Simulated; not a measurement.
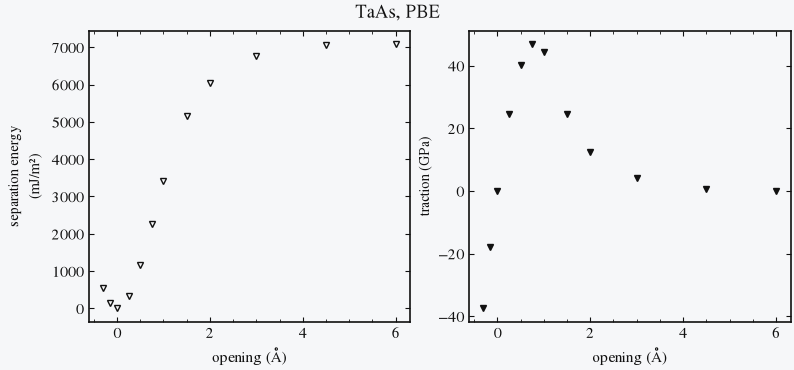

Method: rigid opening of a crystal across a plane by lengthening cell vector c along the normal, one cut a cell, unrelaxed, by plane-wave density functional theory with PAW datasets, free energies less that of the undisturbed cell; scalar-relativistic. Level: PBE, no spin polarisation.

- wave cutoff: 420 eV
- k mesh: 13×13×4
- occupations: Gaussian
- smearing width: 0.15 eV
- k shift: (0, 0, 0) (mesh steps)
- start: relaxed
- height of the cut: 0 (fraction of cell vector c)

Starting cell:
```yaml
crystal:
  lattice:
    - [-3.46290, 0.00000, 0.00000]
    - [0.00000, -3.46290, 0.00000]
    - [0.00000, 0.00000, 11.73459]
  atoms:
    - { symbol: Ta, position: [0.50000, 0.00000, 0.20887] }
    - { symbol: Ta, position: [0.00000, 0.50000, 0.70887] }
    - { symbol: Ta, position: [0.00000, 0.00000, 0.45887] }
    - { symbol: Ta, position: [0.50000, 0.50000, 0.95887] }
    - { symbol: As, position: [0.00000, 0.50000, 0.29113] }
    - { symbol: As, position: [0.50000, 0.00000, 0.79113] }
    - { symbol: As, position: [0.50000, 0.50000, 0.54113] }
    - { symbol: As, position: [0.00000, 0.00000, 0.04113] }
```

Figure. Separation energy and traction against opening for TaAs, space group I4_1md (No. 109).

The energy levels off at about 7090 mJ/m², the work of separating the two rigid halves, or 3550 mJ/m² for each new face on average. The energy rises on both sides of the starting structure, which is therefore the lowest of these points. The separation energy is 544.0 mJ/m² at opening −0.30 Å and 7091.4 mJ/m² at 6.00 Å; the lowest computed point is at opening 0.00 Å (0.0 mJ/m²). The traction goes from −37.50 GPa at opening −0.30 Å to 0.10 GPa at 6.00 Å, not monotonically, with a high of 46.95 GPa at 0.75 Å. The greatest sampled traction is 47 GPa.

Cost: 12 of the runs behind this (PBE single point; inputs of 8 atoms) needed 16 to 73 s of wall time each (median 41 s), on 2 threads of virtual AMD Turin (Zen 5). Launch command: `dft run input.yaml --threads 2 --pin off --max-ram 5120MiB --backend cpu --events-out ev --progress --plain --runs-dir out`. The hosts were shared, so the times are rough. The program was a development build.
